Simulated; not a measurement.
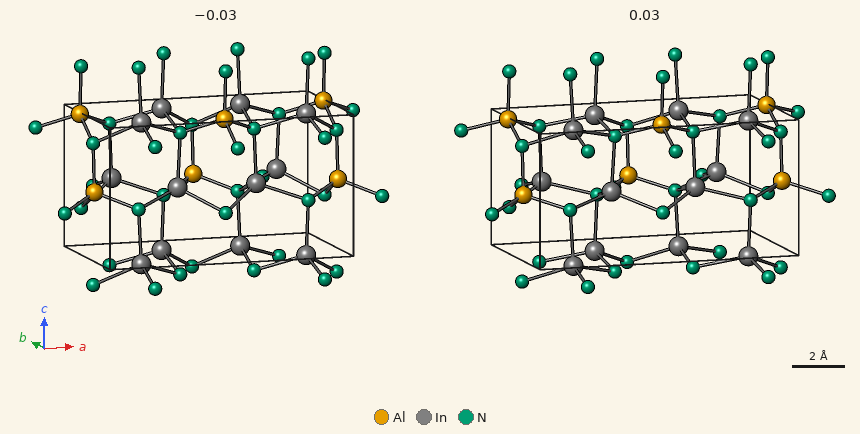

Crystalline AlIn₂N₃ (set up in Cmc2_1), under biaxial strain in the a–b plane (c and atoms relaxed), with energies (extrapolated to zero smearing) counted from the relaxed crystal, which is the row at zero. The picture shows the first and the last member. The picture is a ball-and-stick view of the conventional cell (2 times the calculation's cell), seen slightly off an axis. Lengths and directions refer to the drawn axes.

Computed with an electronic-structure code: DFT r2SCAN, scalar-relativistic, plane waves, PAW. Settings: plane-wave cutoff 500 eV; k-point mesh 6 × 6 × 6; occupations gaussian; smearing width 0.02 eV; no spin polarisation; force threshold 0.008 eV/Å.

```json
{"strain": "−0.03", "energy (meV/atom)": "26.60", "a (Å)": "9.901", "b (Å)": "5.697", "c (Å)": "5.555", "band gap (eV)": "1.35"}
{"strain": "−0.015", "energy (meV/atom)": "?", "a (Å)": "?", "b (Å)": "?", "c (Å)": "?", "band gap (eV)": "?"}
{"strain": "0.0", "energy (meV/atom)": "0.00", "a (Å)": "10.207", "b (Å)": "5.874", "c (Å)": "5.442", "band gap (eV)": "1.36"}
{"strain": "0.015", "energy (meV/atom)": "6.07", "a (Å)": "10.360", "b (Å)": "5.962", "c (Å)": "5.383", "band gap (eV)": "1.27"}
{"strain": "0.03", "energy (meV/atom)": "23.34", "a (Å)": "10.513", "b (Å)": "6.050", "c (Å)": "5.320", "band gap (eV)": "1.14"}
```

Estimate the missing row from the others, and compare with the calculation.

A parabola through three neighbouring rows (−0.03, 0.0, 0.015) gives, with Lagrange weights, (0.3333)(26.60) + (1.0000)(0.00) + (−0.3333)(6.07) = 6.84 meV/atom. The calculation gives 6.45 meV/atom (a = 10.054 Å, b = 5.785 Å, c = 5.499 Å). The estimate is 0.39 meV/atom too high. For the gap a parabola through the rows −0.03, 0.0, 0.015 gives 1.39 eV, and the calculation 1.36 eV (semilocal gaps, lower than measured ones as a rule). From the first member to the last: In–N 2.121 → 2.203 Å, Al–N 1.857 → 1.927 Å, In–N 2.143 → 2.192 Å.

The whole series:

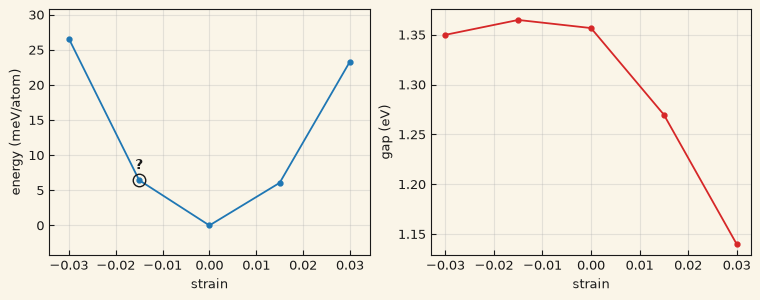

Wall times with 12 atoms in the input, where recorded: r2SCAN single point, 55 s on 2 threads of AMD EPYC 7R43 (Zen 3); r2SCAN cell relaxation (4 runs), 3.6 to 4 min each on 2 threads of Intel Xeon Platinum 8259CL (Skylake/Cascade Lake). Launch command: `dft run input.yaml --threads 2 --pin off --max-ram 5120MiB --backend cpu --events-out ev --progress --plain --runs-dir out`. Each time covers all that its run computed. The hosts were shared, and the program was a development build.
